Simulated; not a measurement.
Given this structure:

```
CELL_PARAMETERS angstrom
5.14235 0.00000 0.00000
0.00000 3.16498 0.00000
-0.00346 0.00000 5.47849
ATOMIC_POSITIONS crystal
Al 0.00060 0.50000 0.66736
Ga 0.49912 0.50000 0.33492
Ga 0.49903 0.00000 0.83156
Ga 0.99986 0.00000 0.16618
N 0.13549 0.50000 0.32950
N 0.13347 0.00000 0.81578
N 0.63627 0.00000 0.15562
N 0.64706 0.50000 0.65670
```

Say what kind of structure these coordinates give.

It has the composition AlGa₃N₄. Its lattice is primitive monoclinic, its space group Pm (No. 6). There are 8 atoms in the cell: 1 Al, 3 Ga, 4 N. Around each Al lie four N in a distorted tetrahedral arrangement at 1.82 to 1.98 Å. The coordination shell of Ga holds four N in a distorted tetrahedral arrangement at 1.87 to 2.04 Å. Within bonding distance, the neighbour counts come to N 4. The bonds build a three-dimensional framework.

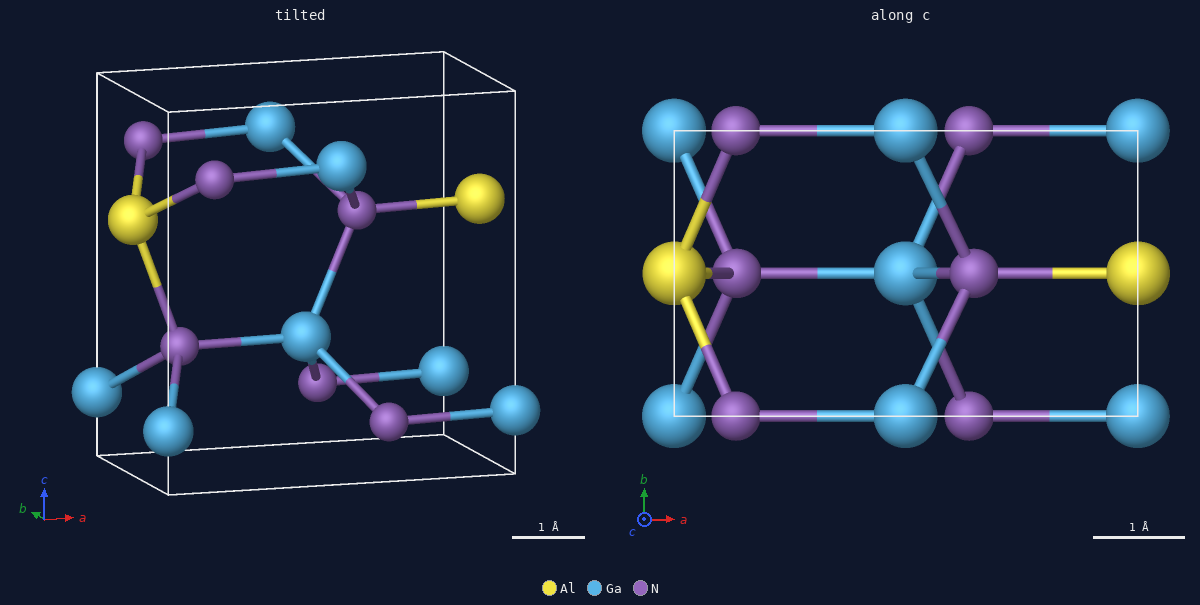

The image is a ball-and-stick drawing of a crystal, viewed slightly off an axis and along the c axis. The conventional unit cell is outlined; an atom on or near a face, edge or corner is repeated at each equivalent position. Colours: aluminium yellow, gallium blue, nitrogen purple.

The cell started as a structure listed in the Materials Project. The cell was then strained or its atoms displaced on purpose. It went into a calculation with the program.

At this level of theory the cell isn't at rest (force components up to 1.3 eV/Å), so its distances can differ from those at equilibrium, the more so the softer the solid.

The PBEsol single point behind this (8 atoms in its input) took 39 s on 2 threads of Intel Xeon at 2.5 GHz (Skylake/Cascade Lake), with a peak memory of 0.54 GiB. The command was `dft run input.yaml --threads 2 --pin off --max-ram 5120MiB --backend cpu --events-out ev --progress --plain --runs-dir out`. The host was shared with other jobs. The program was a development build.
